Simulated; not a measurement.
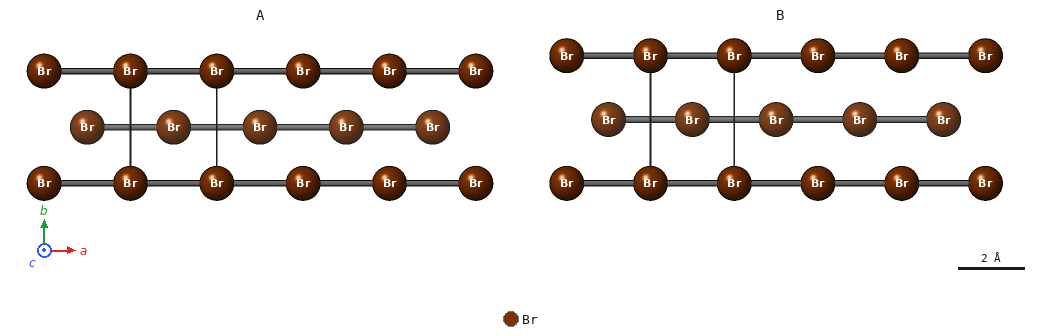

Two geometries of crystalline Br (set up in Immm), drawn at one scale. One is the start of a relaxation, the other its converged end. The picture is a ball-and-stick view of the cell of the calculation, repeated 3 × 1 × 1 with one cell outlined, seen along the c axis.

All numbers below come from an electronic-structure code, DFT PBE, scalar-relativistic, plane waves, PAW. Settings: plane-wave cutoff 420 eV; k-point mesh 16 × 12 × 6; occupations gaussian; smearing width 0.1 eV; no spin polarisation; cell relaxed at fixed c, angles; force threshold 0.008 eV/Å; at most 40 steps.

**Which geometry has the lower energy?**

Structure B is the relaxed one. Case: uniaxial strain along c of -2.0 %; a, b and atoms relaxed. The energy falls by 12.8 meV per atom in 7 accepted moves (10 points after the start). All forces vanish by symmetry, so only the cell relaxes. Pressure: −0.43 GPa at the start and 0.00 GPa at the end. The line search rejected the trial step at point 5 of the run, counted from 0. The SCF was repeated twice at an unchanged geometry on a basis and grid sized afresh for the cell, which shifted the energy by 0.4 meV per atom at most. The atoms keep their places relative to the cell (all moves are under 0.005 Å). The drawn cell changes as follows: a 2.630 → 2.551 Å (−3.0 %), b 3.419 → 3.889 Å (+13.7 %), c unchanged at 8.699 Å; the volume changes by +10.3 %. Near-neighbour distances that change, for instance: Br–Br 2.630 → 2.551 Å. The space group stays Immm (No. 71). The run took of the order of 2.1 core-minutes on a shared host.
